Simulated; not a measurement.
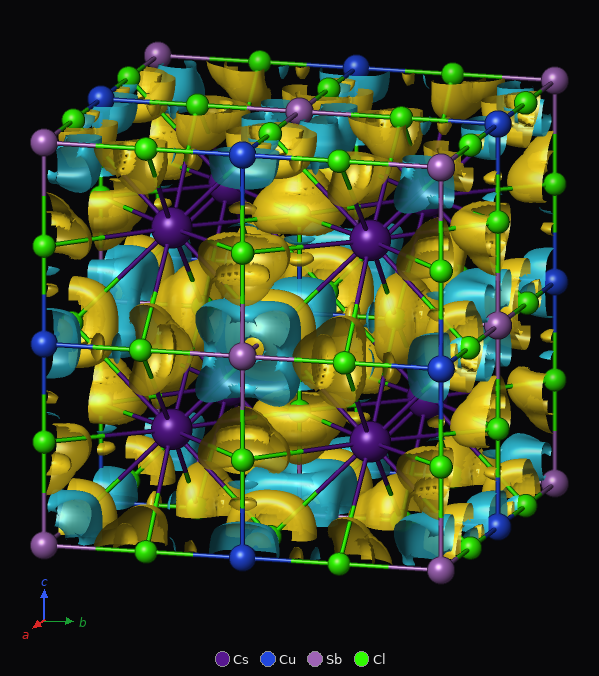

The picture shows: Cs₂CuSbCl₆. Bonding charge density, ρ(crystal) − Σ ρ(neutral atoms): yellow surfaces at +0.02 and cyan ones at −0.02 e/Å³, in the conventional cell seen slightly off an axis (the regions close to the nuclei are left out). Cores are masked to 1.0 Å (Cs), 0.9 Å (Cu), 0.9 Å (Sb) and 0.7 Å (Cl).

Space group Fm-3m; the calculation finds a residual pressure of about −4 GPa at this fixed cell. The cell comes from a database of computed structures, not from a measurement.

Theory: DFT LDA, scalar-relativistic, plane waves, PAW.

Core electrons are frozen (PAW), so the fields are smoothed inside the atomic spheres.

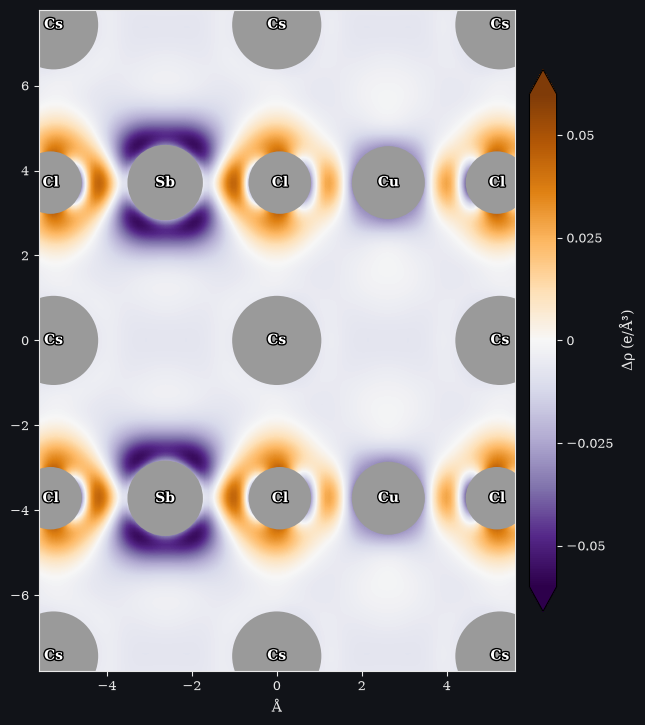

The same field as a map on the (110) plane of the conventional cell, with grey discs over the atomic cores.

**Read the map: where is density gained and where lost?**

Cl–Cu (2.56 Å): Δρ is +0.02 e/Å³ at the midpoint.
- Cl–Sb (2.70 Å): Δρ is +0.03 e/Å³ at the midpoint.
- Over the whole cell, outside the masked cores, the largest gain, 0.04 e/Å³, lies 1.1 Å from a chlorine nucleus and 1.6 Å from an antimony one, and the largest loss, 0.05 e/Å³, lies 1.2 Å from an antimony nucleus.
- In all about 0.14 e an atom is rearranged against the free atoms.
- Bader charges: Cs +0.86, Cu +0.67, Sb +1.45 and Cl −0.64 e.

Timing: the run behind this (10 atoms in its input) took 50 s of wall time on 2 threads of Arm Neoverse N1, with a peak memory of 0.61 GiB. The command was `dft run input.yaml --threads 2 --pin off --max-ram 4096MiB --backend cpu --events-out ev --progress --plain --runs-dir out`. The host was shared, so the time is rough. The program was a development build.
